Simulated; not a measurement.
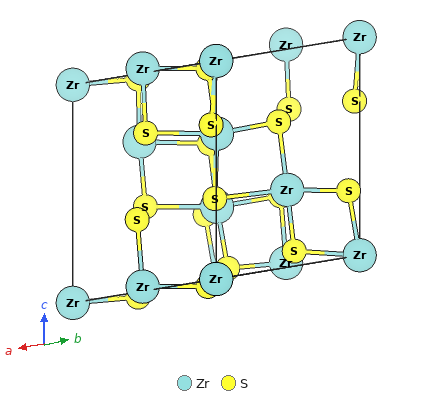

View along [110], drawn as a ball-and-stick model. The frame is the unit cell; atoms at its boundary are shown with their periodic copies.

Lattice parameters: a = 7.02 Å, b = 7.40 Å, c = 8.76 Å, α = 90.00°, β = 104.15°, γ = 105.29°.

The composition is ZrS₂.

What does the coordination shell of S look like?

Answer. Each S has three Zr in a trigonal pyramidal arrangement at about 2.2 to 2.9 Å.

What is Zr bonded to?

Answer. Six S in a distorted octahedral arrangement at about 2.2 to 2.9 Å. Some metal-metal contacts may not be counted.

How far does the bonding extend?

Answer. The contacts within bonding distance build ZrS2 layers parallel to (10-1).

Starting structure: a structure as deposited in the Crystallography Open Database. The cell is a frame of a molecular-dynamics run on it. It was the input of a calculation with the program.

At this level of theory the cell isn't at rest (force components up to 3.3 eV/Å), so its distances can differ from those at equilibrium, the more so the softer the solid.
